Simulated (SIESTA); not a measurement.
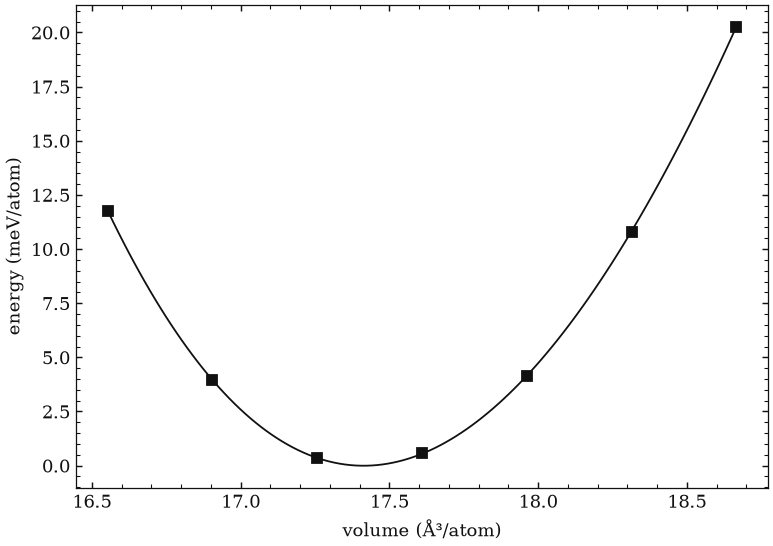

The figure shows the energy against volume for MgS, space group Fm-3m (No. 225).

Starting cell:
```
S Mg
1.0
     0.00000    2.60165    2.60165
     2.60165    0.00000    2.60165
     2.60165    2.60165    0.00000
S Mg
1 1
Direct
  0.50000 0.50000 0.50000
  0.00000 0.00000 0.00000
```

Method: DFT in numerical atomic orbitals with pseudopotentials, no spin polarisation; energies at scaled volumes of the given cell, shape and fractions fixed, counted from the fit's minimum, third-order Birch-Murnaghan fit (SIESTA 5.4.2). Level: LDA.

k mesh 9×9×9; occupations Fermi–Dirac; smearing width 0.05 eV; potentials PseudoDojo 0.4 standard, converted to PSML, two zetas on semicore shells; program settings basis DZP, mesh cutoff 800 Ry.

From this curve and the settings, what does the calculation give for the pressure at the same points?

The pressure falls from 4.59 GPa at volume 16.55 Å³/atom to −4.86 GPa at 18.67 Å³/atom, and changes sign near 17.42 Å³/atom.

```json
{"volume (Å³/atom)": "16.55", "pressure (GPa)": "4.59"}
{"volume (Å³/atom)": "16.91", "pressure (GPa)": "2.56"}
{"volume (Å³/atom)": "17.26", "pressure (GPa)": "0.76"}
{"volume (Å³/atom)": "17.61", "pressure (GPa)": "-0.89"}
{"volume (Å³/atom)": "17.96", "pressure (GPa)": "-2.36"}
{"volume (Å³/atom)": "18.31", "pressure (GPa)": "-3.69"}
{"volume (Å³/atom)": "18.67", "pressure (GPa)": "-4.86"}
```

Limits of the calculation: mulliken charges mean little with such far-reaching orbitals.

A run of the LDA equation of state behind this (2 atoms in its input) took 2.3 min on one thread of Arm Neoverse V2. The host was shared, so the time is rough.
